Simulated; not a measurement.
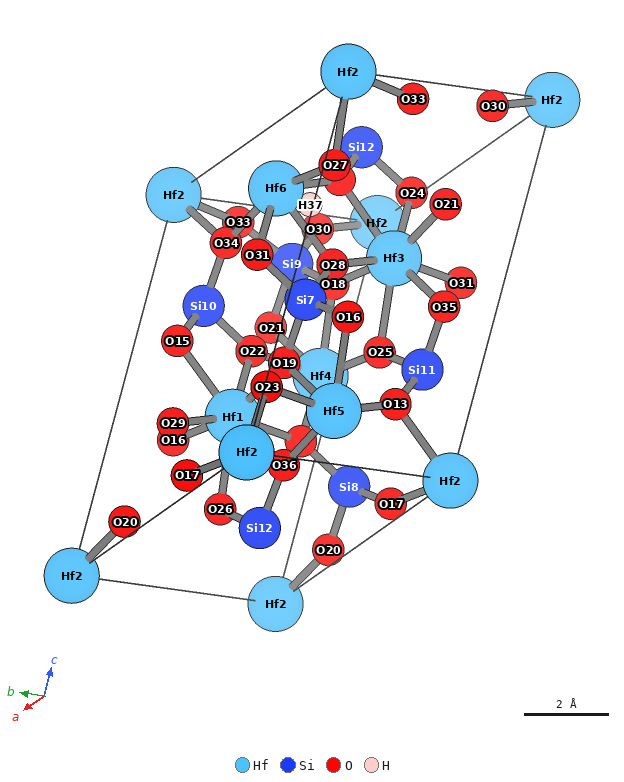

Figure 1. The structure as given in the input (ball-and-stick view of the cell of the calculation, seen at an oblique angle; atoms are numbered from 1 in the order of the input).

# Geometry relaxation of Hf$_{6}$Si$_{6}$HO$_{24}$ (charge +1) (part 1 of 3)

Hf$_{6}$Si$_{6}$HO$_{24}$ (defect cell, 37 atoms in the cell, total charge +1), computed with DFT PBE, scalar-relativistic, plane waves, PAW, no spin polarisation.

The structure derives from a Materials Project entry. It belongs to a series of runs on one base structure; here: H_i, charge +1, atoms relaxed at the host's cell. Figures and captions count atoms from 1; the log counts them from 0 in places.

The program's output
```
Engine: dft, aarch64-unknown-linux-gnu
Pseudopotentials: kind: paw
Pseudopotential: Hf, paw, valence charge 26, recommended cutoff 420 eV (normal), Hf.paw
Pseudopotential: Si, paw, valence charge 4, recommended cutoff 420 eV (normal), Si.paw
Pseudopotential: O, paw, valence charge 6, recommended cutoff 420 eV (normal), O.paw
Pseudopotential: H, paw, valence charge 1, recommended cutoff 420 eV (normal), H.paw
Functional definition: PBE
  parameter kappa = 0.804
  parameter beta = 0.06672455060314922
  exchange = pbe_x(kappa = kappa, mu = beta*pi^2/3)
  correlation = pbe_c(beta = beta)
Crystal: 37 atoms, lattice volume = 398.383 Å³
Basis set: ecut = 420 eV, 7671 PW (Γ), exchange–correlation on 90×90×144 points (8 copies of the dense FFT grid, shifted against one another)
Bands: 199, of which v1, the nominal top of the filled ones, is band 162 counted from 1 (161 counted from 0)
Symmetry: 1 space group operations
Space group: P1 (ITA 1), of the structure as read, at distance tolerance 7.4e-5 Å
k-points: 8
Non-local potential: Hf, projectors of the file, l = 0: 3, l = 1: 2, l = 2: 2, l = 3: 3
Non-local potential: Si, projectors of the file, l = 0: 2, l = 1: 2, l = 2: 2
Non-local potential: O, projectors of the file, l = 0: 2, l = 1: 2, l = 2: 1
Non-local potential: H, projectors of the file, l = 0: 2, l = 1: 1
PAW form: soft (Blöchl's): semilocal exchange-correlation on the pseudo side does not see the compensation charge
PAW one-centre angular grid: Hf, 590 points (default); XC on 64 Gauss nodes
PAW one-centre angular grid: Si, 110 points (default); XC on 64 Gauss nodes
PAW one-centre angular grid: O, 110 points (default); XC on 64 Gauss nodes
PAW one-centre angular grid: H, 110 points (default); XC on 64 Gauss nodes
Initial density: superposition of atomic densities (neutral atoms scaled as one to the charged cell's electrons: chi_scale 0, normalization atom), corrected by the library's trained network
Initial wavefunctions: pseudopotential atomic-orbital guess
Functional: x = pbe(κ = 0.804, μ = 0.2195149727645171), c = pbe(β = 0.06672455060314922)
SCF iter   1: F=—  HF=-111840.007944 eV  |F-HF|=—  |Δ(HF+E_count)|=         —  Δρ=2.20e-2  dr2=3.73e0  ethr=1.77e-3  ⟨swp⟩=6.0  Hψ=5822  notcnv=0  defer=192
preconditioner: auto → Resta (q_TF=auto, 2.636 Å⁻¹)  ε∞=4.5  [insulator: Δε(μ)=2.461 eV  Ē_g=17.535 eV  σ=0.020 eV  W_gap=1.00  n_scr=118 (ndim 8)  ℏωp=32.9 eV  f_vac=0.047  D(μ)=0.00/eV (n_scr^D=0)  ε∞_Penn≈4.5]
SCF iter   2: F=—  HF=-111839.011643 eV  |F-HF|=—  |Δ(HF+E_count)|=   9.96e-1  Δρ=9.84e-3  dr2=7.43e-1  ethr=1.15e-3  ⟨swp⟩=3.0  Hψ=1894  notcnv=0  defer=242
SCF iter   3: F=—  HF=-111838.773703 eV  |F-HF|=—  |Δ(HF+E_count)|=   2.38e-1  Δρ=3.93e-3  dr2=7.88e-2  ethr=2.29e-4  ⟨swp⟩=3.0  Hψ=2468  notcnv=0  defer=242
SCF iter   4: F=—  HF=-111838.743982 eV  |F-HF|=—  |Δ(HF+E_count)|=   2.97e-2  Δρ=2.12e-3  dr2=1.54e-2  ethr=2.43e-5  ⟨swp⟩=2.5  Hψ=3189  notcnv=0  defer=241
SCF iter   5: F=—  HF=-111838.744924 eV  |F-HF|=—  |Δ(HF+E_count)|=   9.43e-4  Δρ=1.68e-3  dr2=1.02e-2  ethr=4.76e-6  ⟨swp⟩=2.0  Hψ=2702  notcnv=0  defer=241
SCF iter   6: F=—  HF=-111838.743011 eV  |F-HF|=—  |Δ(HF+E_count)|=   1.91e-3  Δρ=3.67e-4  dr2=5.86e-4  ethr=3.14e-6  ⟨swp⟩=2.0  Hψ=2523  notcnv=0  defer=241
SCF iter   7: F=—  HF=-111838.743003 eV  |F-HF|=—  |Δ(HF+E_count)|=   8.32e-6  Δρ=1.51e-4  dr2=8.44e-5  ethr=1.81e-7  ⟨swp⟩=2.0  Hψ=2432  notcnv=0  defer=241
SCF iter   8: F=—  HF=-111838.743028 eV  |F-HF|=—  |Δ(HF+E_count)|=   2.48e-5  Δρ=8.62e-5  dr2=2.76e-5  ethr=6.94e-9  ⟨swp⟩=18.2  Hψ=16682  notcnv=0
SCF iter   9: F=-111838.743037 eV  HF=-111838.743040 eV  |F-HF|=3.38e-6  |Δ(HF+E_count)|=   1.26e-5  Δρ=3.62e-5  dr2=5.83e-6  ethr=6.94e-9  ⟨swp⟩=12.0  Hψ=14786  notcnv=0
SCF 1 converged in 9 iterations: F = -111838.743037 eV  dr2 = 5.83e-6
  greatest PAW one-centre occupation: 0.999 electrons in one spin orbital (limit 2), on the Hf atom at site 3 (counted from 0), in its partial waves of l = 0
relax step   1: F+E_penalty+E_count = -111838.74303688 eV  Δ(F+E_penalty+E_count) = +0.000e0 eV  max|allowed force component| = 3.030e0 eV/Å  Δτ_max = 0.0000 Å  (9 SCF iters, dr2 threshold 2.25e-5 eV, accepted)
Initial density: handed on by an earlier stage of this run
Initial wavefunctions: those handed on with the density
iter 1 solved again at ethr=1.16e-4 eV; its pass at ethr=3.10e-3 eV (dr2=3.77e-1 eV) is discarded
SCF iter   1: F=—  HF=-111839.901856 eV  |F-HF|=—  |Δ(HF+E_count)|=         —  Δρ=1.11e-2  dr2=3.73e-1  ethr=1.16e-4  ⟨swp⟩=1.9  Hψ=5195  notcnv=0  defer=237
preconditioner: auto → Resta (q_TF=auto, 2.636 Å⁻¹)  ε∞=4.6  [insulator: Δε(μ)=2.368 eV  Ē_g=17.439 eV  σ=0.020 eV  W_gap=1.00  n_scr=118 (ndim 8)  ℏωp=32.9 eV  f_vac=0.054  D(μ)=0.00/eV (n_scr^D=0)  ε∞_Penn≈4.6]
SCF iter   2: F=—  HF=-111839.810133 eV  |F-HF|=—  |Δ(HF+E_count)|=   9.17e-2  Δρ=5.00e-3  dr2=5.95e-2  ethr=1.15e-4  ⟨swp⟩=3.1  Hψ=2693  notcnv=0  defer=237
SCF iter   3: F=—  HF=-111839.797635 eV  |F-HF|=—  |Δ(HF+E_count)|=   1.25e-2  Δρ=1.72e-3  dr2=9.67e-3  ethr=1.84e-5  ⟨swp⟩=3.0  Hψ=2782  notcnv=0  defer=237
SCF iter   4: F=—  HF=-111839.796555 eV  |F-HF|=—  |Δ(HF+E_count)|=   1.08e-3  Δρ=7.01e-4  dr2=1.14e-3  ethr=2.99e-6  ⟨swp⟩=2.1  Hψ=2546  notcnv=0  defer=237
SCF iter   5: F=—  HF=-111839.796605 eV  |F-HF|=—  |Δ(HF+E_count)|=   4.95e-5  Δρ=2.68e-4  dr2=2.46e-4  ethr=3.52e-7  ⟨swp⟩=2.0  Hψ=2601  notcnv=0  defer=237
SCF iter   6: F=-111839.796583 eV  HF=-111839.796576 eV  |F-HF|=6.73e-6  |Δ(HF+E_count)|=   2.87e-5  Δρ=7.48e-5  dr2=2.22e-5  ethr=3.09e-8  ⟨swp⟩=16.5  Hψ=14825  notcnv=0
SCF 2 converged in 6 iterations: F = -111839.796583 eV  dr2 = 2.22e-5
[... from here on the iterations of each SCF are left out, up to the last one ...]
relax step   2: F+E_penalty+E_count = -111839.79658288 eV  Δ(F+E_penalty+E_count) = -1.054e0 eV  max|allowed force component| = 1.761e0 eV/Å  Δτ_max = 0.1975 Å  (6 SCF iters, dr2 threshold 1.00e-4 eV, accepted)
preconditioner: auto → Resta (q_TF=auto, 2.636 Å⁻¹)  ε∞=4.5  [insulator: Δε(μ)=3.884 eV  Ē_g=17.453 eV  σ=0.020 eV  W_gap=1.00  n_scr=118 (ndim 8)  ℏωp=32.9 eV  f_vac=0.055  D(μ)=0.00/eV (n_scr^D=0)  ε∞_Penn≈4.5]
SCF 3 converged in 6 iterations: F = -111840.719314 eV  dr2 = 1.09e-5
relax step   3: F+E_penalty+E_count = -111840.71931408 eV  Δ(F+E_penalty+E_count) = -9.227e-1 eV  max|allowed force component| = 1.948e0 eV/Å  Δτ_max = 0.1961 Å  (6 SCF iters, dr2 threshold 1.00e-4 eV, accepted)
preconditioner: auto → Resta (q_TF=auto, 2.636 Å⁻¹)  ε∞=4.5  [insulator: Δε(μ)=5.215 eV  Ē_g=17.506 eV  σ=0.020 eV  W_gap=1.00  n_scr=118 (ndim 8)  ℏωp=32.9 eV  f_vac=0.056  D(μ)=0.00/eV (n_scr^D=0)  ε∞_Penn≈4.5]
SCF 4 converged in 6 iterations: F = -111841.697855 eV  dr2 = 1.17e-5
relax step   4: F+E_penalty+E_count = -111841.69785548 eV  Δ(F+E_penalty+E_count) = -9.785e-1 eV  max|allowed force component| = 1.551e0 eV/Å  Δτ_max = 0.1940 Å  (6 SCF iters, dr2 threshold 1.00e-4 eV, accepted)
preconditioner: auto → Resta (q_TF=auto, 2.636 Å⁻¹)  ε∞=4.5  [insulator: Δε(μ)=5.229 eV  Ē_g=17.529 eV  σ=0.020 eV  W_gap=1.00  n_scr=118 (ndim 8)  ℏωp=32.9 eV  f_vac=0.057  D(μ)=0.00/eV (n_scr^D=0)  ε∞_Penn≈4.5]
SCF 5 converged in 6 iterations: F = -111842.135846 eV  dr2 = 2.65e-5
relax step   5: F+E_penalty+E_count = -111842.13584598 eV  Δ(F+E_penalty+E_count) = -4.380e-1 eV  max|allowed force component| = 1.735e0 eV/Å  Δτ_max = 0.1950 Å  (6 SCF iters, dr2 threshold 1.00e-4 eV, accepted)
preconditioner: auto → Resta (q_TF=auto, 2.636 Å⁻¹)  ε∞=4.5  [insulator: Δε(μ)=5.234 eV  Ē_g=17.558 eV  σ=0.020 eV  W_gap=1.00  n_scr=118 (ndim 8)  ℏωp=32.9 eV  f_vac=0.054  D(μ)=0.00/eV (n_scr^D=0)  ε∞_Penn≈4.5]
SCF 6 converged in 6 iterations: F = -111842.371317 eV  dr2 = 1.95e-5
relax step   6: F+E_penalty+E_count = -111842.37131742 eV  Δ(F+E_penalty+E_count) = -2.355e-1 eV  max|allowed force component| = 6.722e-1 eV/Å  Δτ_max = 0.1274 Å  (6 SCF iters, dr2 threshold 1.00e-4 eV, accepted)
preconditioner: auto → Resta (q_TF=auto, 2.636 Å⁻¹)  ε∞=4.5  [insulator: Δε(μ)=5.209 eV  Ē_g=17.555 eV  σ=0.020 eV  W_gap=1.00  n_scr=118 (ndim 8)  ℏωp=32.9 eV  f_vac=0.054  D(μ)=0.00/eV (n_scr^D=0)  ε∞_Penn≈4.5]
SCF 7 converged in 5 iterations: F = -111842.413449 eV  dr2 = 2.42e-5
relax step   7: F+E_penalty+E_count = -111842.41344893 eV  Δ(F+E_penalty+E_count) = -4.213e-2 eV  max|allowed force component| = 4.971e-1 eV/Å  Δτ_max = 0.0990 Å  (5 SCF iters, dr2 threshold 6.78e-5 eV, accepted)
preconditioner: auto → Resta (q_TF=auto, 2.636 Å⁻¹)  ε∞=4.5  [insulator: Δε(μ)=5.217 eV  Ē_g=17.554 eV  σ=0.020 eV  W_gap=1.00  n_scr=118 (ndim 8)  ℏωp=32.9 eV  f_vac=0.054  D(μ)=0.00/eV (n_scr^D=0)  ε∞_Penn≈4.5]
SCF 8 converged in 5 iterations: F = -111842.428813 eV  dr2 = 4.60e-6
relax step   8: F+E_penalty+E_count = -111842.42881257 eV  Δ(F+E_penalty+E_count) = -1.536e-2 eV  max|allowed force component| = 1.281e-1 eV/Å  Δτ_max = 0.0369 Å  (5 SCF iters, dr2 threshold 3.71e-5 eV, accepted)
preconditioner: auto → Resta (q_TF=auto, 2.636 Å⁻¹)  ε∞=4.5  [insulator: Δε(μ)=5.188 eV  Ē_g=17.550 eV  σ=0.020 eV  W_gap=1.00  n_scr=118 (ndim 8)  ℏωp=32.9 eV  f_vac=0.054  D(μ)=0.00/eV (n_scr^D=0)  ε∞_Penn≈4.5]
SCF 9 converged in 5 iterations: F = -111842.430917 eV  dr2 = 5.17e-7
relax step   9: F+E_penalty+E_count = -111842.43091662 eV  Δ(F+E_penalty+E_count) = -2.104e-3 eV  max|allowed force component| = 6.041e-2 eV/Å  Δτ_max = 0.0106 Å  (5 SCF iters, dr2 threshold 1.09e-6 eV, accepted)
SCF iter   1: F=—  HF=-111842.431395 eV  |F-HF|=—  |Δ(HF+E_count)|=         —  Δρ=4.01e-4  dr2=3.17e-4  ethr=3.11e-6  ⟨swp⟩=2.0  Hψ=3049  notcnv=0  defer=247
preconditioner: auto → Resta (q_TF=auto, 2.636 Å⁻¹)  ε∞=4.5  [insulator: Δε(μ)=5.194 eV  Ē_g=17.551 eV  σ=0.020 eV  W_gap=1.00  n_scr=118 (ndim 8)  ℏωp=32.9 eV  f_vac=0.054  D(μ)=0.00/eV (n_scr^D=0)  ε∞_Penn≈4.5]
SCF iter   2: F=—  HF=-111842.431354 eV  |F-HF|=—  |Δ(HF+E_count)|=   4.11e-5  Δρ=2.04e-4  dr2=7.83e-5  ethr=9.77e-8  ⟨swp⟩=2.0  Hψ=1943  notcnv=0  defer=247
SCF iter   3: F=—  HF=-111842.431270 eV  |F-HF|=—  |Δ(HF+E_count)|=   8.36e-5  Δρ=5.41e-5  dr2=8.34e-6  ethr=2.42e-8  ⟨swp⟩=2.0  Hψ=2574  notcnv=0  defer=247
SCF iter   4: F=—  HF=-111842.431270 eV  |F-HF|=—  |Δ(HF+E_count)|=   7.81e-7  Δρ=1.83e-5  dr2=1.07e-6  ethr=2.57e-9  ⟨swp⟩=2.0  Hψ=2449  notcnv=0  defer=247
SCF iter   5: F=—  HF=-111842.431270 eV  |F-HF|=—  |Δ(HF+E_count)|=   5.03e-9  Δρ=4.98e-6  dr2=1.15e-7  ethr=3.31e-10  ⟨swp⟩=2.0  Hψ=2449  notcnv=0  defer=247
SCF iter   6: F=-111842.431270 eV  HF=-111842.431270 eV  |F-HF|=3.16e-8  |Δ(HF+E_count)|=   4.46e-8  Δρ=2.87e-6  dr2=2.93e-8  ethr=3.09e-11  ⟨swp⟩=15.6  Hψ=13180  notcnv=0
SCF 10 converged in 6 iterations: F = -111842.431270 eV  dr2 = 2.93e-8
relax step  10: F+E_penalty+E_count = -111842.43126968 eV  Δ(F+E_penalty+E_count) = -3.531e-4 eV  max|allowed force component| = 1.233e-2 eV/Å  Δτ_max = 0.0081 Å  (6 SCF iters, accepted)
```

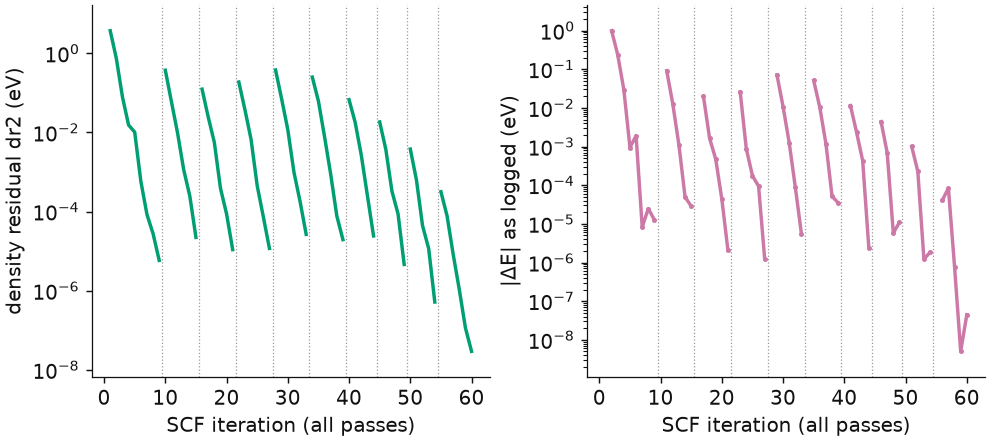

Figure 2. Convergence of the self-consistent field: density residual dr2 and size of the energy change against the SCF iteration. The dotted lines part the SCF passes of the relaxation: geometry steps, rejected trials and re-solves on a re-selected basis. The 10 passes take 5 to 9 iterations each, 60 in all.

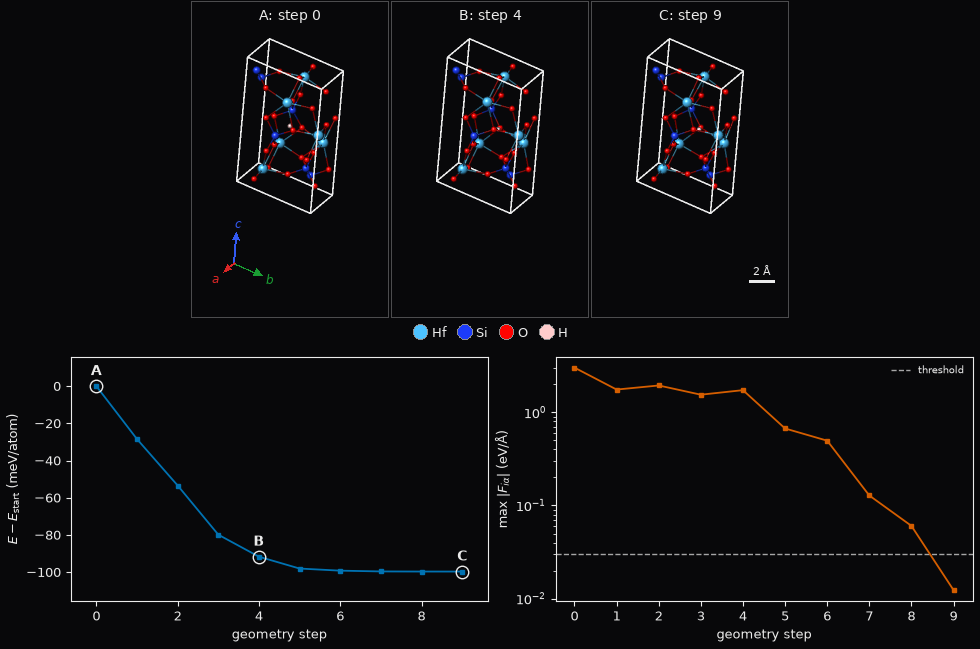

Figure 3. Frames of the relaxation (ball-and-stick view of the cell of the calculation (origin shifted), seen slightly off an axis) above the curves, on which the letters mark them (the first geometry is step 0 here and step 1 in the log).

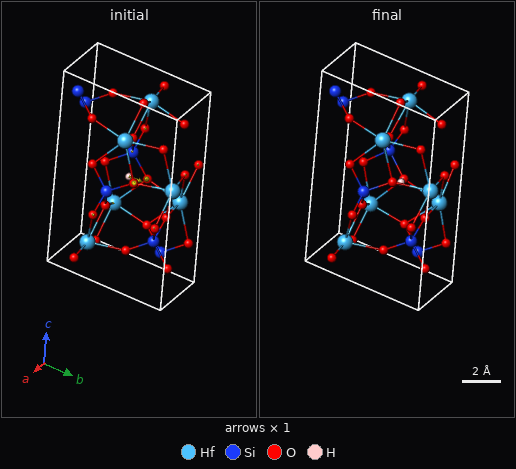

Figure 4. Before (left) and after (right) the relaxation, at one scale (ball-and-stick view of the cell of the calculation (origin shifted), seen slightly off an axis). The yellow arrows give the displacements, at true length. The atom that moves furthest is H37 (0.82 Å). Largest moves by element: H 0.82 Å, O 0.52 Å, Si 0.13 Å, Hf 0.11 Å. The lattice vectors keep their values. Among the contacts that change: O14–H37 1.947 → 1.013 Å, Hf3–O14 2.300 → 2.521 Å, Hf6–O14 2.142 → 2.282 Å, Hf1–O36 2.268 → 2.375 Å. New near contacts form: O14–H37 (1.95 → 1.01 Å). Among the angles that change: O14–Si12–O26 124.3° → 105.3°, O18–Si9–O33 121.9° → 110.5°, Hf3–O24–Si12 99.9° → 107.5°. The energy falls by 99.7 meV per atom in 9 geometry steps. The largest force component goes from 3 to 0.012 eV/Å. (Atoms are counted from 1 in the order of the input.)

```
SCF converged after 6 iterations
Free energy (F): -111842.431270 eV
Harris-Foulkes:  -111842.431270 eV  (|F-HF|=3.16e-8)
Internal energy: -111842.431270 eV  (E = F + TS)
E sigma→0 (E₀):  -111842.431270 eV
Fermi energy:    12.297671 eV
--- Per-component energies (eV) ---
  E_band       = -763.186207
  E_kinetic    = 7023.999314
  E_local      = -48250.372760  (includes V_loc(G=0)·N_el)
  E_nonlocal   = -6163.775410
  E_hartree    = 21545.981019
  E_xc         = -3908.954133
  E_vxc        = -4147.329763  (∫ρ·V_xc dr)
  E_paw        = -48437.174251  (= ΣΔE_a)
  E_vpaw       = 7682.271745  (= ΣTr[D̂ρ^β])
  E_aug_tail   = 0.058871  (compensation charges beyond the density's cutoff)
  E_ewald      = -33652.193920
  E_smearing   = -0.000000  (= −TS)
  E_closure    = -0.000000  (closes the sum)
  E_deformation_potential = 19.016825  (in the stress; not in F)
  Σ components = -111842.431270   (vs F -111842.431270, Δ=0.00e0)
--- Forces (eV/Å), atoms counted from 1 ---
  atom   1  Hf     0.00116375     0.00020093     0.00458782
  atom   2  Hf     0.00016117     0.00092425    -0.00445302
  atom   3  Hf    -0.00024139    -0.00089592     0.00018014
  atom   4  Hf    -0.00064674     0.00088851     0.00646353
  atom   5  Hf    -0.00178935     0.00080110    -0.00351528
  atom   6  Hf     0.00219601    -0.00122947     0.00255106
  atom   7  Si    -0.00131608    -0.00011950     0.01031257
  atom   8  Si    -0.00051019    -0.00019775    -0.01232864
  atom   9  Si     0.00390499     0.00160506    -0.00230782
  atom  10  Si     0.00082536    -0.00198110     0.00867474
  atom  11  Si     0.00119491    -0.00031624     0.00345407
  atom  12  Si     0.00136846    -0.00476425    -0.00462067
  atom  13  O      0.00056264    -0.00400112     0.00056378
  atom  14  O     -0.00935226    -0.00471762     0.00976823
  atom  15  O     -0.00057900     0.00056232    -0.00230892
  atom  16  O      0.00046518     0.00035427    -0.00223211
  atom  17  O      0.00141670     0.00059710     0.00300209
  atom  18  O     -0.00005007    -0.00187595    -0.00173826
  atom  19  O      0.00099308    -0.00041238    -0.00168472
  atom  20  O      0.00157196     0.00050460     0.00120652
  atom  21  O     -0.00013400    -0.00006769    -0.00048509
  atom  22  O      0.00018750    -0.00088058    -0.00192674
  atom  23  O     -0.00165655     0.00317447     0.00079981
  atom  24  O      0.00008755     0.00440124     0.00213592
  atom  25  O     -0.00152261    -0.00070231    -0.00223539
  atom  26  O      0.00487026     0.00194153    -0.00022971
  atom  27  O      0.00081164     0.00052098    -0.00253947
  atom  28  O      0.00078701     0.00126965    -0.00305596
  atom  29  O      0.00086441    -0.00016660     0.00061297
  atom  30  O     -0.00001085    -0.00027568     0.00359414
  atom  31  O     -0.00040807    -0.00113594    -0.00026363
  atom  32  O     -0.00078787     0.00059568     0.00072568
  atom  33  O     -0.00281434     0.00309889     0.00082927
  atom  34  O     -0.00259936    -0.00047882    -0.00312638
  atom  35  O      0.00066452     0.00016172    -0.00111957
  atom  36  O     -0.00606255     0.00104029    -0.00188066
  atom  37  H      0.00645961     0.00157795    -0.00735874
  max |Σ_I F_I| component: 7.54e-5 eV/Å
--- Charged-cell corrections in eV (Makov–Payne, q = +1.000 e, ε = [12.689, 12.689, 12.484]) ---
  F (periodic)     = -111842.431270  (uncorrected; the corrections below are reported, never added to it)
  E_corr1          = +0.212476  (monopole, q²α_M/2ε̄L, of the cell on which ε is isotropic)
  F Makov-Payne    = -111842.218794  (F + E_corr1; no measured alignment; for a localised charge, not one spread in a band: unchecked)
  no potential alignment in this run, which stands beside a crystal: run the host's input off dft write-host-input, and read the two finished runs by dft place-levels (neither reads a slab, a wire or a sheet, whose cell leaves a vacuum)
--- Band table (eV; the first three rows and the last of 8) ---
```

The PBE relaxation behind this (37 atoms in its input) took 94 s on 8 threads of Arm Neoverse V1, with a peak memory of 2.8 GiB. Launch command: `dft run input.yaml --threads 8 --pin off --max-ram 16384MiB --backend cpu --events-out ev --progress --plain --runs-dir out`. The machine was shared with other jobs. The program was a development build.
